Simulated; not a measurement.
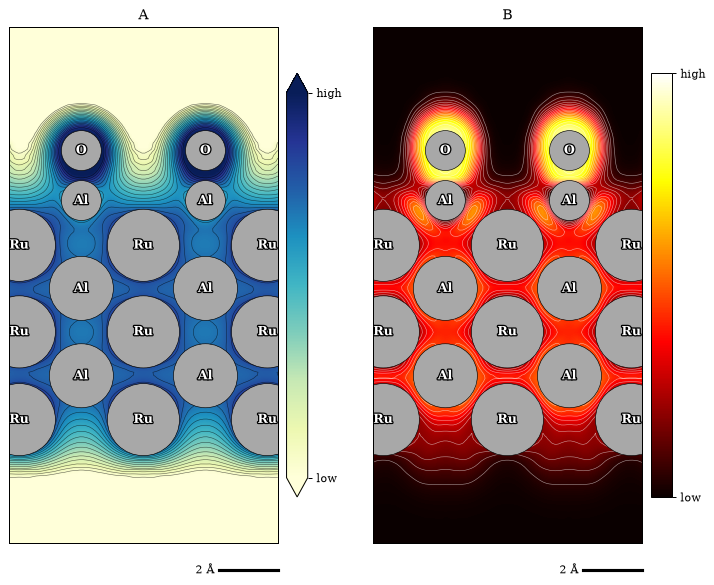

Al3Ru3O (slab): 2 fields on the (11̄0) plane of the calculation cell, a cut from vacuum to vacuum, with unlabelled colour scales. Grey discs cover the atomic cores.

Relaxed with some atoms or directions held in place (force components of up to 0.9 eV/Å remain); computed without spin polarisation.

These are results of DFT PBEsol, scalar-relativistic, plane waves, PAW, not measurements.

**Match the panels to the quantities (electron localisation function and valence pseudo-density).**

Panel A: valence pseudo-density. Panel B: electron localisation function. From the grid: Al–O (1.69 Å): ρ is about 0.92 e/Å³ halfway; the ELF peaks at about 0.85 in the valence shell of O, 0.7 Å from its nucleus, and is about 0.80 at the midpoint. Al–Ru (2.56 Å): the density is about 0.37 e/Å³ at the midpoint; the ELF is about 0.35 at the midpoint.

Timing: the PBEsol relaxation behind this (7 atoms in its input) took 64 s (wall time) on 2 threads of Arm Neoverse V2, with a peak memory of 0.51 GiB. The host was shared, and the program was a development build.
